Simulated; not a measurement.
**Single-point calculation, with input and output: B₂₄HN₂₃ (charge −1) (part 1 of 2)**

The run: single-point calculation of B₂₄HN₂₃ (defect cell, 48 atoms in the cell, total charge −1). Method and program: DFT PBE, scalar-relativistic, plane waves, PAW, spin-polarised.

The structure derives from a Materials Project entry.

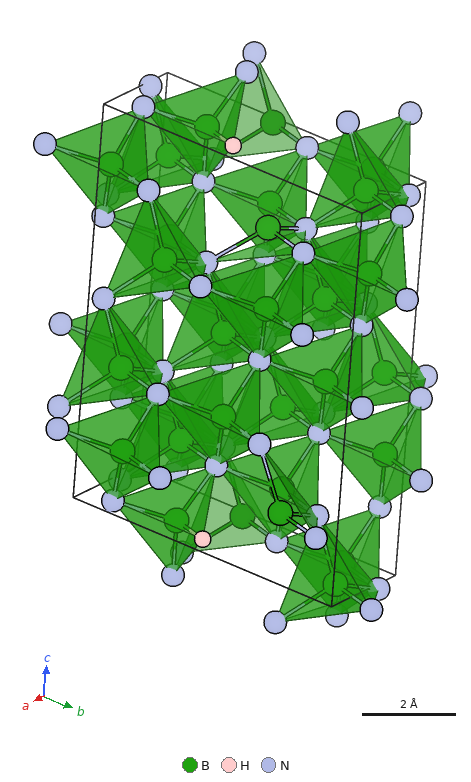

Fig. 1: The structure (polyhedral view of the cell of the calculation, seen slightly off an axis; polyhedra are completed across the faces of the cell). An atom can appear more than once, as a periodic image.

Summary:

| quantity | value |
| --- | --- |
| outcome | converged |
| electrons treated | 189 |
| free energy | −12622.8779 eV |
| Fermi energy | 15.634 eV |
| gap on the k-point mesh | none (metallic) |
| net moment of the cell | 0.87 μB |
| integrated absolute moment | 1.02 μB |
| largest force (length of the vector) | 1.293 eV/Å |
| hardware | 4 threads of Arm Neoverse V1, 24 GiB of memory available, shared host |
| wall time | 2.9 min (CPU time 12 min) |
| peak memory | 1.4 GiB |

Remarks:

The cell is charged and computed with a neutralising background, so its energy and pressure depend on the cell and aren't those of a real crystal. The k-point mesh may be coarse for a cell of this size, so the results may not be converged.

The input:
```yaml
crystal:
  lattice:
    - [-3.830909, 2.211777, -4.226855]
    - [3.830909, -2.211777, -4.226855]
    - [-3.830909, -6.63533, 4.226855]
  atoms:
    - { symbol: B, position: [0.6445970112, 0.312373849, 0.0002383574], spin: 0.2 }
    - { symbol: B, position: [0.1716551529, 0.8385676209, 0.0002465695] }
    - { symbol: B, position: [0.8335857462, 0.0069188693, 0.8353308409] }
    - { symbol: B, position: [0.3384802636, 0.4996572046, 0.8331756644] }
    - { symbol: B, position: [0.0033112007, 0.6696381549, 0.6655368282] }
    - { symbol: B, position: [0.5014041464, 0.1699680913, 0.6695031519] }
    - { symbol: B, position: [0.1686601941, 0.3360664377, 0.4999684736] }
    - { symbol: B, position: [0.6689286443, 0.8363337, 0.5004933987] }
    - { symbol: B, position: [0.3379999524, 0.0043279434, 0.334919425] }
    - { symbol: B, position: [0.8321297066, 0.5007098053, 0.3309354116] }
    - { symbol: B, position: [0.505547808, 0.6667291495, 0.1672992393] }
    - { symbol: B, position: [-0.0015283533, 0.1718357034, 0.1651068549] }
    - { symbol: B, position: [0.5861319328, 0.9127320529, 0.0002410938] }
    - { symbol: B, position: [0.0970311788, 0.4317949784, 0.0002307277], spin: 0.2 }
    - { symbol: B, position: [0.7640470446, 0.5978629943, 0.8327577395], spin: 0.2 }
    - { symbol: B, position: [0.2464001089, 0.0842602141, 0.8321879509] }
    - { symbol: B, position: [0.9190549171, 0.2547755189, 0.6681925497] }
    - { symbol: B, position: [0.420425606, 0.7518786751, 0.6668949024] }
    - { symbol: B, position: [0.085201911, 0.9194103881, 0.4988816013] }
    - { symbol: B, position: [0.586566445, 0.420767712, 0.5015817481] }
    - { symbol: B, position: [0.2510754062, 0.5868282318, 0.3322764307] }
    - { symbol: B, position: [0.7537567217, 0.0852125978, 0.3335714424] }
    - { symbol: B, position: [0.4144304226, 0.2523098545, 0.1682663185] }
    - { symbol: B, position: [0.9315631, 0.7652876053, 0.1676745736], spin: 0.2 }
    - { symbol: H, position: [0.7766182935, 0.4458917691, 0.0002605364], spin: 0.2 }
    - { symbol: "N", position: [0.354926757, 0.0220543956, 0.0002304044] }
    - { symbol: "N", position: [0.0177627878, 0.1974793249, 0.8364047958] }
    - { symbol: "N", position: [0.5289269884, 0.6852188644, 0.8355133972] }
    - { symbol: "N", position: [0.1883967968, 0.8545371918, 0.6654176607] }
    - { symbol: "N", position: [0.6931629178, 0.3601843561, 0.6727817559] }
    - { symbol: "N", position: [0.3561837491, 0.5232332454, 0.4998071917] }
    - { symbol: "N", position: [0.8566119341, 0.0236687533, 0.5006639856] }
    - { symbol: "N", position: [0.5232050113, 0.1893614134, 0.335048495] }
    - { symbol: "N", position: [0.0206378404, 0.6876595477, 0.3277136177] }
    - { symbol: "N", position: [0.6936397814, 0.8499587318, 0.1649680841] }
    - { symbol: "N", position: [0.1815968345, 0.36133124, 0.1640627887] }
    - { symbol: "N", position: [0.767334889, 0.0964661403, 0.0002253085] }
    - { symbol: "N", position: [0.2791114909, 0.6095151814, 0.0002296141] }
    - { symbol: "N", position: [0.9427883117, 0.7786683148, 0.8320362831] }
    - { symbol: "N", position: [0.4283910767, 0.265096229, 0.8308458783] }
    - { symbol: "N", position: [0.106770588, 0.4406264148, 0.666960267] }
    - { symbol: "N", position: [0.605776742, 0.9403112593, 0.6672838891] }
    - { symbol: "N", position: [0.2732401867, 0.1069345942, 0.5004209725] }
    - { symbol: "N", position: [0.7730618694, 0.606757741, 0.5000393136] }
    - { symbol: "N", position: [0.4400432231, 0.7739011488, 0.3334982525] }
    - { symbol: "N", position: [0.938708786, 0.2732687347, 0.3331777711] }
    - { symbol: "N", position: [0.5977592654, 0.4344845639, 0.1696149448] }
    - { symbol: "N", position: [0.1109968436, 0.9468942963, 0.1684205858] }
magnetization:
  spin_polarized: true
total_charge: -1
basis:
  ecutwfc: 420
  fft_grid_basis: typed
kpoints:
  mp_grid: { grid: [2, 2, 2] }
hamiltonian:
  xc: pbe
  pseudopotentials: { kind: paw }
scf:
  occupations: { method: gaussian, width: 0.05 }
output:
  forces: true
  stress: false
  eigenvalues: true
  bader: true
  write_density: true
  volumetric_format: npy
  populations: true
```

Run as:
```bash
dft run input.yaml --threads 4 --pin off --max-ram 10240MiB --backend cpu --events-out ev --progress --plain --runs-dir out
```

What the program printed:
```
Engine: dft, aarch64-unknown-linux-gnu
Pseudopotentials: kind: paw
Pseudopotential: B, paw, valence charge 3, recommended cutoff 420 eV (normal), B.paw
Pseudopotential: H, paw, valence charge 1, recommended cutoff 420 eV (normal), H.paw
Pseudopotential: N, paw, valence charge 5, recommended cutoff 420 eV (normal), N.paw
Functional definition: PBE
  parameter kappa = 0.804
  parameter beta = 0.06672455060314922
  exchange = pbe_x(kappa = kappa, mu = beta*pi^2/3)
  correlation = pbe_c(beta = beta)
Crystal: 48 atoms, lattice volume = 286.517 Å³
Basis set: ecut = 420 eV, 5613 PW (Γ), exchange–correlation on 90×90×120 points (8 copies of the dense FFT grid, shifted against one another)
Bands: 143, of which v1, the nominal top of the filled ones, is band 95 counted from 1 (94 counted from 0)
Symmetry: 1 space group operations
Space group: P1 (ITA 1), of the structure as read, at distance tolerance 6.6e-5 Å
Magnetic group: BNS 1.1 (UNI 1), of the structure as read, at distance tolerance 6.6e-5 Å
k-points: 8
Non-local potential: B, projectors of the file, l = 0: 2, l = 1: 2, l = 2: 1
Non-local potential: H, projectors of the file, l = 0: 2, l = 1: 1
Non-local potential: N, projectors of the file, l = 0: 2, l = 1: 2, l = 2: 1
PAW form: soft (Blöchl's): semilocal exchange-correlation on the pseudo side does not see the compensation charge
PAW one-centre angular grid: B, 110 points (default); XC on 64 Gauss nodes
PAW one-centre angular grid: H, 110 points (default); XC on 64 Gauss nodes
PAW one-centre angular grid: N, 110 points (default); XC on 64 Gauss nodes
Initial density: superposition of atomic densities (chi_scale 0.1, normalization cell, long waves kept (reshape's long-wave potential 0.17 eV rms))
Starting moments: Σ|m| = 1 μB on 5 of 48 sites
Initial wavefunctions: pseudopotential atomic-orbital guess
Functional: x = pbe(κ = 0.804, μ = 0.2195149727645171), c = pbe(β = 0.06672455060314922)
SCF iter   1: F=—  HF=-12637.615679 eV  |F-HF|=—  |Δ(HF+E_count)|=         —  Δρ=6.91e-2 (↑6.83e-2 ↓6.91e-2)  dr2=4.56e1  dr2_m=7.13e-2  M=0.996 μB ∫|m|=1.021 μB  β_m=0.30  ethr=3.10e-3  ⟨swp⟩=6.0  Hψ=8903  notcnv=0  defer=489
preconditioner: auto → Kerker (q_TF=auto, 2.546 Å⁻¹)  [metal: Δε(μ)=0.021 eV  Ē_g=17.712 eV  σ=0.050 eV  W_gap=0.23  n_scr=78 (ndim 8)  ℏωp=30.2 eV  f_vac=0.000  D(μ)=13.56/eV (n_scr^D=112)]
spin=Collinear: Kerker preconditioning applied to the charge; magnetization (m = ρ↑ − ρ↓) channel mixes plain (no charge-response kernel on spin).
SCF iter   2: F=—  HF=-12629.497731 eV  |F-HF|=—  |Δ(HF+E_count)|=    8.12e0  Δρ=4.72e-2 (↑4.66e-2 ↓4.72e-2)  dr2=2.17e1  dr2_m=3.84e-2  M=1.000 μB ∫|m|=1.024 μB  β_m=0.30  ethr=3.10e-3  ⟨swp⟩=2.0  Hψ=3930  notcnv=0  defer=630
SCF iter   3: F=—  HF=-12623.536234 eV  |F-HF|=—  |Δ(HF+E_count)|=    5.96e0  Δρ=1.97e-2 (↑1.92e-2 ↓1.97e-2)  dr2=3.69e0  dr2_m=1.83e-2  M=1.000 μB ∫|m|=1.025 μB  β_m=0.30  ethr=3.10e-3  ⟨swp⟩=2.9  Hψ=3390  notcnv=0  defer=630
SCF iter   4: F=—  HF=-12622.837027 eV  |F-HF|=—  |Δ(HF+E_count)|=   6.99e-1  Δρ=4.72e-3 (↑4.72e-3 ↓4.53e-3)  dr2=3.08e-1  dr2_m=8.95e-3  M=0.999 μB ∫|m|=1.025 μB  β_m=0.30  ethr=1.95e-3  ⟨swp⟩=2.4  Hψ=3266  notcnv=0  defer=654
SCF iter   5: F=—  HF=-12622.862849 eV  |F-HF|=—  |Δ(HF+E_count)|=   2.58e-2  Δρ=4.13e-3 (↑4.13e-3 ↓3.83e-3)  dr2=2.08e-1  dr2_m=5.29e-3  M=1.000 μB ∫|m|=1.030 μB  β_m=0.30  ethr=1.63e-4  ⟨swp⟩=1.6  Hψ=1659  notcnv=0  defer=654
SCF iter   6: F=—  HF=-12622.862231 eV  |F-HF|=—  |Δ(HF+E_count)|=   6.19e-4  Δρ=1.94e-3 (↑1.84e-3 ↓1.94e-3)  dr2=3.95e-2  dr2_m=2.44e-3  M=0.999 μB ∫|m|=1.031 μB  β_m=0.30  ethr=1.10e-4  ⟨swp⟩=2.8  Hψ=2948  notcnv=0  defer=654
SCF iter   7: F=—  HF=-12622.864999 eV  |F-HF|=—  |Δ(HF+E_count)|=   2.77e-3  Δρ=1.42e-3 (↑1.28e-3 ↓1.42e-3)  dr2=2.40e-2  dr2_m=1.65e-3  M=1.000 μB ∫|m|=1.035 μB  β_m=0.30  ethr=2.09e-5  ⟨swp⟩=1.2  Hψ=2656  notcnv=0  defer=646
Mixer restart at iter 7: flushing history
spin-set hold released at iteration 7 (site moments contracting): the magnetisation degrees of freedom join the quasi-Newton model from the next iteration; the mixer history was flushed
SCF iter   8: F=—  HF=-12622.866916 eV  |F-HF|=—  |Δ(HF+E_count)|=   1.92e-3  Δρ=1.16e-3 (↑1.16e-3 ↓1.08e-3)  dr2=1.68e-2  dr2_m=1.46e-3  M=1.000 μB ∫|m|=1.038 μB  β_m=0.65  ethr=1.27e-5  ⟨swp⟩=1.0  Hψ=1642  notcnv=0  defer=646
SCF iter   9: F=—  HF=-12622.872197 eV  |F-HF|=—  |Δ(HF+E_count)|=   5.28e-3  Δρ=9.71e-4 (↑9.71e-4 ↓4.52e-4)  dr2=5.58e-3  dr2_m=9.91e-4  M=1.000 μB ∫|m|=1.050 μB  β_m=0.82  ethr=8.87e-6  ⟨swp⟩=2.0  Hψ=2765  notcnv=0  defer=646
SCF iter  10: F=—  HF=-12622.875123 eV  |F-HF|=—  |Δ(HF+E_count)|=   2.93e-3  Δρ=6.29e-4 (↑6.29e-4 ↓2.69e-4)  dr2=1.33e-3  dr2_m=4.29e-4  M=0.999 μB ∫|m|=1.059 μB  β_m=0.91  ethr=2.95e-6  ⟨swp⟩=2.5  Hψ=2961  notcnv=0  defer=646
SCF iter  11: F=—  HF=-12622.876673 eV  |F-HF|=—  |Δ(HF+E_count)|=   1.55e-3  Δρ=1.93e-4 (↑1.93e-4 ↓1.88e-4)  dr2=1.65e-4  dr2_m=7.81e-5  M=0.990 μB ∫|m|=1.055 μB  β_m=0.96  ethr=7.03e-7  ⟨swp⟩=2.8  Hψ=3303  notcnv=0  defer=646
SCF iter  12: F=—  HF=-12622.877013 eV  |F-HF|=—  |Δ(HF+E_count)|=   3.39e-4  Δρ=2.13e-4 (↑2.13e-4 ↓9.04e-5)  dr2=1.78e-4  dr2_m=5.02e-5  M=0.982 μB ∫|m|=1.049 μB  β_m=0.98  ethr=8.72e-8  ⟨swp⟩=3.0  Hψ=3172  notcnv=0  defer=646
SCF iter  13: F=—  HF=-12622.877250 eV  |F-HF|=—  |Δ(HF+E_count)|=   2.38e-4  Δρ=1.90e-4 (↑1.90e-4 ↓5.22e-5)  dr2=1.56e-4  dr2_m=3.44e-5  M=0.968 μB ∫|m|=1.042 μB  β_m=0.65  ethr=8.72e-8  ⟨swp⟩=2.9  Hψ=3167  notcnv=0  defer=646
SCF iter  14: F=—  HF=-12622.877541 eV  |F-HF|=—  |Δ(HF+E_count)|=   2.90e-4  Δρ=1.26e-4 (↑1.26e-4 ↓8.07e-5)  dr2=6.36e-5  dr2_m=2.48e-5  M=0.936 μB ∫|m|=1.033 μB  β_m=0.99  ethr=8.27e-8  ⟨swp⟩=3.0  Hψ=3469  notcnv=0  defer=646
SCF iter  15: F=—  HF=-12622.877706 eV  |F-HF|=—  |Δ(HF+E_count)|=   1.65e-4  Δρ=1.19e-4 (↑1.19e-4 ↓7.81e-5)  dr2=4.71e-5  dr2_m=2.30e-5  M=0.907 μB ∫|m|=1.029 μB  β_m=1.00  ethr=3.36e-8  ⟨swp⟩=3.0  Hψ=3898  notcnv=0  defer=646
SCF iter  16: F=—  HF=-12622.877884 eV  |F-HF|=—  |Δ(HF+E_count)|=   1.78e-4  Δρ=5.74e-5 (↑5.74e-5 ↓4.29e-5)  dr2=1.71e-5  dr2_m=5.24e-6  M=0.875 μB ∫|m|=1.019 μB  β_m=0.98  ethr=2.49e-8  ⟨swp⟩=3.0  Hψ=3671  notcnv=0  defer=646
SCF iter  17: F=—  HF=-12622.877837 eV  |F-HF|=—  |Δ(HF+E_count)|=   4.67e-5  Δρ=1.79e-4 (↑1.79e-4 ↓2.75e-5)  dr2=1.36e-4  dr2_m=2.32e-5  M=0.850 μB ∫|m|=1.019 μB  β_m=0.85  ethr=9.03e-9  ⟨swp⟩=3.5  Hψ=4292  notcnv=0  defer=646  recentre
SCF iter  18: F=—  HF=-12622.877848 eV  |F-HF|=—  |Δ(HF+E_count)|=   1.11e-5  Δρ=1.15e-4 (↑1.15e-4 ↓2.24e-5)  dr2=4.45e-5  dr2_m=1.14e-5  M=0.882 μB ∫|m|=1.018 μB  β_m=0.76  ethr=9.03e-9  ⟨swp⟩=3.6  Hψ=4323  notcnv=0  defer=646
SCF iter  19: F=—  HF=-12622.877907 eV  |F-HF|=—  |Δ(HF+E_count)|=   5.89e-5  Δρ=1.47e-5 (↑1.47e-5 ↓8.98e-6)  dr2=6.76e-7  dr2_m=3.20e-7  M=0.868 μB ∫|m|=1.019 μB  β_m=0.92  ethr=9.03e-9  ⟨swp⟩=3.0  Hψ=3698  notcnv=0  defer=646
SCF iter  20: F=—  HF=-12622.877909 eV  |F-HF|=—  |Δ(HF+E_count)|=   1.50e-6  Δρ=4.86e-6 (↑4.86e-6 ↓1.68e-6)  dr2=1.80e-7  dr2_m=1.96e-8  M=0.865 μB ∫|m|=1.019 μB  β_m=0.88  ethr=3.58e-10  ⟨swp⟩=3.0  Hψ=3974  notcnv=0  defer=646
SCF iter  21: F=—  HF=-12622.877909 eV  |F-HF|=—  |Δ(HF+E_count)|=   3.96e-8  Δρ=5.72e-6 (↑5.72e-6 ↓8.67e-7)  dr2=1.15e-7  dr2_m=2.42e-8  M=0.866 μB ∫|m|=1.019 μB  β_m=0.94  ethr=5.29e-11  ⟨swp⟩=18.3  Hψ=14771  notcnv=0
SCF iter  22: F=—  HF=-12622.877909 eV  |F-HF|=—  |Δ(HF+E_count)|=   5.80e-8  Δρ=3.56e-6 (↑3.56e-6 ↓5.62e-7)  dr2=4.54e-8  dr2_m=9.59e-9  M=0.866 μB ∫|m|=1.019 μB  β_m=0.97  ethr=5.29e-11  ⟨swp⟩=3.6  Hψ=5111  notcnv=0
SCF iter  23: F=-12622.877909 eV  HF=-12622.877909 eV  |F-HF|=4.47e-10  |Δ(HF+E_count)|=   3.67e-8  Δρ=5.99e-7 (↑5.99e-7 ↓1.45e-7)  dr2=1.35e-9  dr2_m=2.49e-10  M=0.866 μB ∫|m|=1.019 μB  ethr=2.40e-11  ⟨swp⟩=4.6  Hψ=6451  notcnv=0
SCF 1 converged in 23 iterations: F = -12622.877909 eV  dr2 = 1.35e-9
  greatest PAW one-centre occupation: 0.790 electrons in one spin orbital (limit 2), on the N atom at site 37 (counted from 0), in its partial waves of l = 0
```

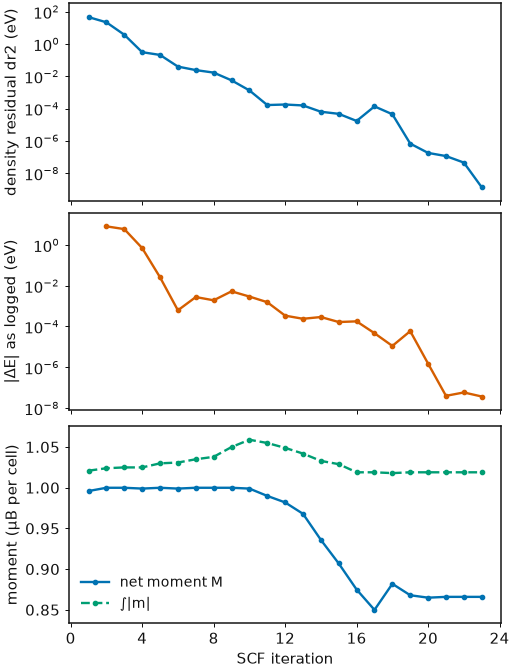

Fig. 2: Convergence of the self-consistent field: density residual dr2, size of the energy change and magnetic moment against the SCF iteration. The residual comes down, with one marked jump up, by a factor of about 8, at step 17. The net moment goes from 1.0 to 0.9 μB per cell.

```
SCF converged after 23 iterations
Magnetization: 0.8658 μB (94.9329 up, 94.0671 down)
Absolute magnetization: 1.0212 μB (∫|ρ↑−ρ↓|, with the PAW one-centre terms)
Spin contamination: 0.0186 ħ² per cell (⟨S²⟩ above its minimum at these occupations)
Per-site moments (μB) at R_I (Å): [(-0.00035726666320593105, 0.4629576177879144), (0.010175479664496855, 0.6395000336551908), (0.0030507864181418373, 0.6429377083042354), (0.0014383393662118344, 0.642009629609743), (0.0013793852052208099, 0.6441686072767824), (0.0009267491905515329, 0.6427162660205988), (0.0008901592979468129, 0.6463618777152986), (0.0008890282681858266, 0.6463740738452932), (0.001365141013965779, 0.6441510932621243), (0.0009196962850630409, 0.6426951618113413), (0.0014303472067844784, 0.6420018021469497), (0.003038588861558061, 0.6428974541485359), (0.0009555444021660745, 0.6363403726477711), (-0.017150301334929757, 0.6273925384890582), (0.10495445411968757, 0.6281707523403484), (0.0019884661609413075, 0.6349747038238247), (0.0011902144554592215, 0.642298928128598), (0.004617110745840536, 0.6457351050113603), (0.008067227466712497, 0.6459578201773996), (0.008090096154005355, 0.6459743919699813), (0.001191671790961673, 0.6422910887371036), (0.004566992411325274, 0.6457327760533338), (0.002006900489853986, 0.6349502025412403), (0.10437107064892641, 0.6282182531661791), (0.0009052764388534023, 0.4629576177879144), (-0.0011789472588152046, 0.6395000336551908), (0.0068747985477123, 0.642298928128598), (-0.0005590166696445968, 0.6413980994005131), (0.0057365800931124125, 0.6453049283097488), (0.006784937008962355, 0.6428239809772833), (0.00010615506449748815, 0.6457351050113603), (0.00010845900952195473, 0.6457327760533338), (0.005730303175070668, 0.6453147993595997), (0.00684485079134868, 0.6427501517193511), (-0.0005577149643587497, 0.6413734081555537), (0.006911188551145979, 0.6422910887371036), (0.0008479055421664346, 0.6363403726477711), (-0.002741203382791535, 0.6273925384890582), (-0.0029461438893775664, 0.6281707523403484), (0.0015325017510068066, 0.6349747038238247), (0.0006089264154523047, 0.6458153461607333), (-0.00014572913629743245, 0.6458717346464822), (0.0002708880397685059, 0.6452957834820442), (0.0002683598766220533, 0.6452740268782517), (0.000608615387764469, 0.6458054443080216), (-0.0001467879636335716, 0.6459480281198681), (0.0015252815646313704, 0.6349502025412403), (-0.0029309277105207194, 0.6282182531661791)]
Free energy (F): -12622.877909 eV
Harris-Foulkes:  -12622.877909 eV  (|F-HF|=4.47e-10)
Internal energy: -12622.873827 eV  (E = F + TS)
E sigma→0 (E₀):  -12622.875868 eV
Entropy (-TS):   -0.004082 eV (-0.085 meV/atom)
Fermi energy:    15.633654 eV
--- Per-component energies (eV) ---
  E_band       = 565.835394
  E_kinetic    = 4347.971706
  E_local      = -4317.279229  (includes V_loc(G=0)·N_el)
  E_nonlocal   = 1318.473803
  E_hartree    = 1235.447996
  E_xc         = -2199.045613
  E_vxc        = -2734.384642  (∫ρ·V_xc dr)
  E_paw        = -4827.790594  (= ΣΔE_a)
  E_vpaw       = -519.842641  (= ΣTr[D̂ρ^β])
  E_aug_tail   = 0.000837  (compensation charges beyond the density's cutoff)
  E_ewald      = -8180.652734
  E_smearing   = -0.004082  (= −TS)
  E_closure    = -0.000000  (closes the sum)
  E_deformation_potential = -20.285149  (in the stress; not in F)
  Σ components = -12622.877909   (vs F -12622.877909, Δ=0.00e0)
```
